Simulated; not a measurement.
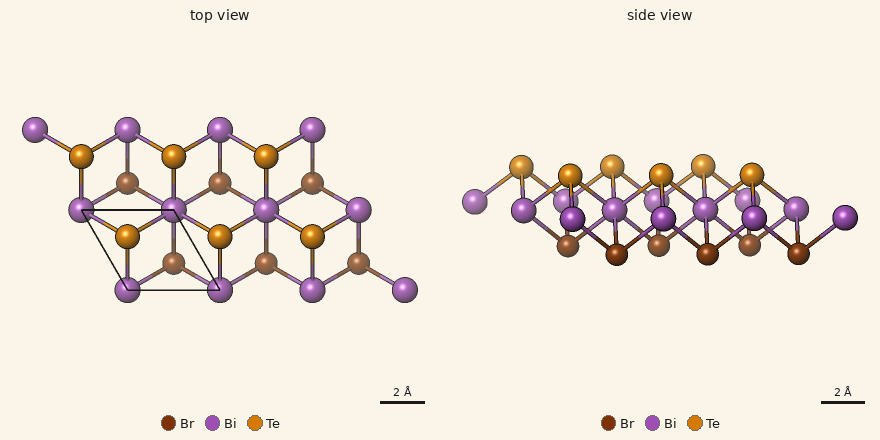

Monolayer BiTeBr, seen from above and from the side.

The calculation used DFT PBE+D3(BJ), scalar-relativistic, plane waves, PAW. Cutoff 420 eV, 24 × 24 k-points, Gaussian smearing 0.05 eV, dipole correction. No spin polarisation. Spin–orbit coupling is left out; with Bi and Te it can shift levels and gaps. The run couldn't confirm all of its levels under its output density. The run warns that the functional's potential is rough in the thin density of the vacuum, where the tip is; weak contrasts and barriers may feel it.

The STM signal is simulated in the Tersoff–Hamann approximation. Zero bias is put in the middle of the gap by convention. Bias windows are sharp sums over the levels of the k mesh.

```yaml
crystal:
  lattice:
    - [4.27562, 0.00000, 0.00000]
    - [-2.13781, 3.70280, 0.00000]
    - [0.00000, 0.00000, 23.60202]
  atoms:
    - { symbol: Br, position: [0.66667, 0.33333, 0.42369] }
    - { symbol: Bi, position: [0.00000, 0.00000, 0.50130] }
    - { symbol: Te, position: [0.33333, 0.66667, 0.57631] }
```

### What does a constant-height image 4.0 Å above the topmost atom show at −2.85 V?

The brightest spots lie over the top Te atoms; the darkest points are over the sites above the Bi atoms 1.8 Å below the top plane. The brightest point carries 2.8 times the current of the darkest.

### Describe the constant-height image 3.5 Å above the topmost atom at a sample bias of +2.65 V.

The brightest spots lie over the top Te atoms; the darkest points are over the sites above the Bi atoms 1.8 Å below the top plane. The brightest point carries 1.7 times the current of the darkest.

The computed images, with the atoms seen from above drawn over one corner (deeper ones smaller):

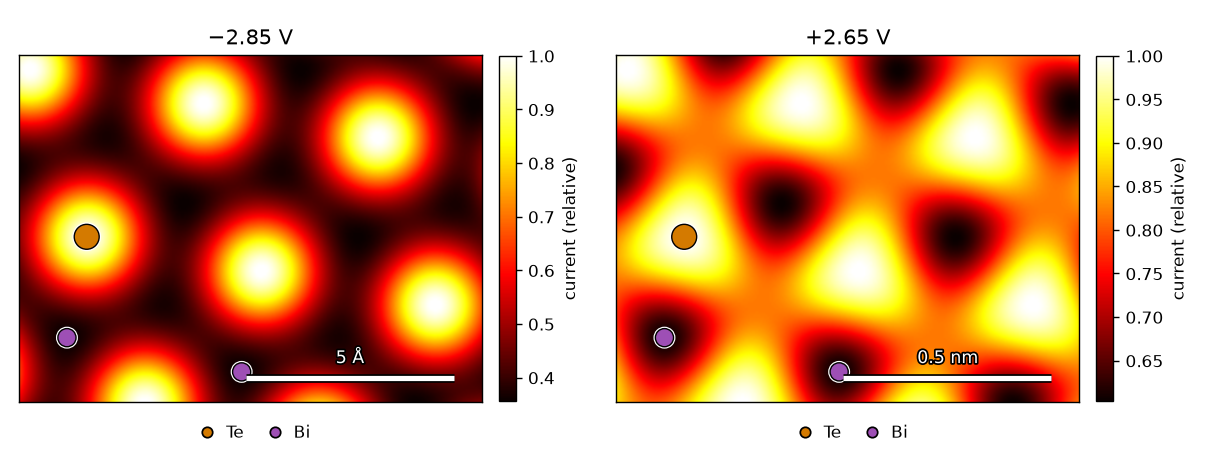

Timing: 3 timed runs behind this (inputs of 3 atoms) needed 19 s to 1.7 min of wall time each, on one thread of Arm Neoverse V2. Among them: PBE+D3(BJ) relaxation, 19 s. Launch command: `dft run input.yaml --threads 1 --pin off --max-ram 2211MiB --backend cpu --events-out ev --progress --plain --runs-dir out`. The hosts were shared, and the program was a development build.
